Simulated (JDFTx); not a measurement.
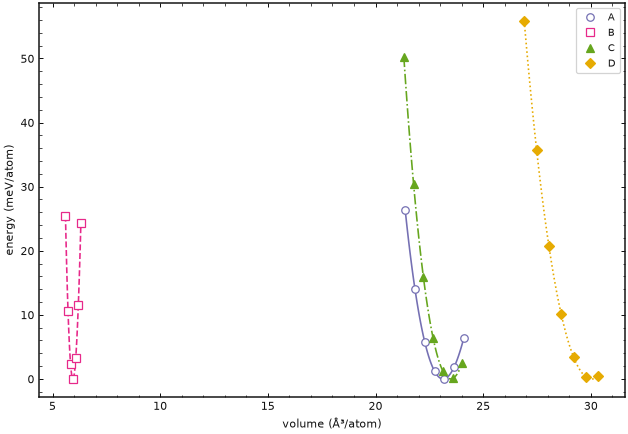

Plotted: energy against volume, with one curve for each compound, for AlAs, BN, GaSb and MgS (all in space group F-43m (No. 216)). The labels are replaced by letters.

How it was computed, with JDFTx 1.7.0 (patched build): plane-wave DFT, no spin polarisation; energies at scaled volumes of the given cell, shape and fractions fixed, counted from the fit's minimum, third-order Birch-Murnaghan fit. Level: PBE.

| setting | value |
| --- | --- |
| occupations | Fermi–Dirac |
| smearing width | 0.05 eV |
| potentials | PseudoDojo SR PBE 0.5 standard |

> Which letter stands for which compound?

A: MgS; B: BN; C: AlAs; D: GaSb.

Caveats: empty levels loose; forces may be off by hundredths of eV/Å.
